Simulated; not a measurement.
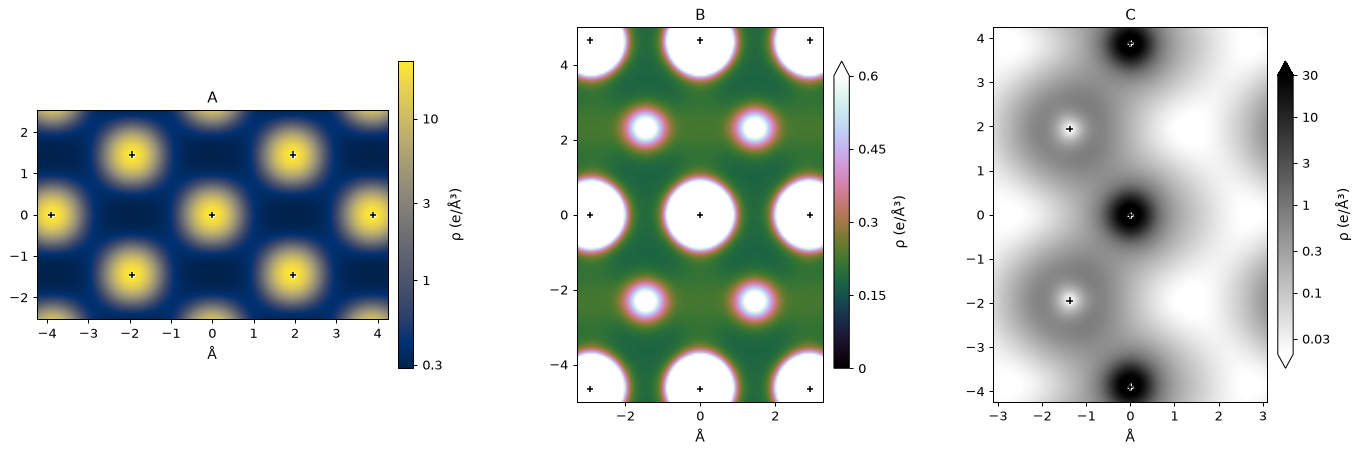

The valence charge density (pseudo) of 3 systems, each on a plane through atoms (crosses mark nuclei in the plane).

Theory: DFT PBE, scalar-relativistic, plane waves, PAW.

System 1: GaP, the (101) plane of the conventional cell. Space group F-43m; a cell that goes back to a database of computed crystals (as listed there, or changed since), not necessarily the ambient phase.

```
CELL_PARAMETERS angstrom
5.50512 0.00000 0.00000
0.00000 0.00000 -5.50512
0.00000 5.50512 0.00000
ATOMIC_POSITIONS crystal
Ga 0.50000 0.50000 0.00000
Ga 0.00000 0.50000 0.50000
Ga 0.00000 0.00000 0.00000
Ga 0.50000 0.00000 0.50000
P 0.75000 0.75000 0.25000
P 0.25000 0.75000 0.75000
P 0.25000 0.25000 0.25000
P 0.75000 0.25000 0.75000
```

System 2: Cr, the (100) plane of the calculation cell. Space group I4/mmm; a cell that goes back to a database of computed crystals (as listed there, or changed since), not necessarily the ambient phase; computed pressure about 14 GPa in this cell; computed without spin polarisation.

```
Cr
1.0
     3.89271    0.00000    0.00000
     0.00000    3.89271    0.00021
     0.00000    1.94643    1.45517
Cr
2
Direct
  0.50000 0.50000 0.00000
  0.00000 0.00000 0.00000
```

System 3: Ti, the (010) plane of the conventional cell. Space group P6₃/mmc; a cell that goes back to a database of computed crystals (as listed there, or changed since), not necessarily the ambient phase; computed without spin polarisation.

Question: Which map belongs to which system?

Answer: Panel A is system 2, Cr: the plane holds Cr. Cr–Cr (2.43 Å): ρ at the midpoint is about 0.41 e/Å³. Panel B is system 3, Ti: the plane holds Ti. Ti–Ti (2.94 Å): the density is about 0.19 e/Å³ at the midpoint. Panel C is system 1, GaP: the plane holds Ga and P. Ga–P (2.38 Å): ρ at the midpoint is about 0.53 e/Å³.

Timing: 3 timed runs behind this (PBE cell relaxation; inputs of 2 atoms) took 2.8 to 14 s of wall time each, on 4 to 8 threads of various Intel Xeon processors. Launch command of the longest: `dft run input.yaml --threads 4 --pin off --max-ram 8192MiB --backend cpu --events-out ev --progress --plain --runs-dir out`. The hosts were shared with other jobs. The program was a development build.
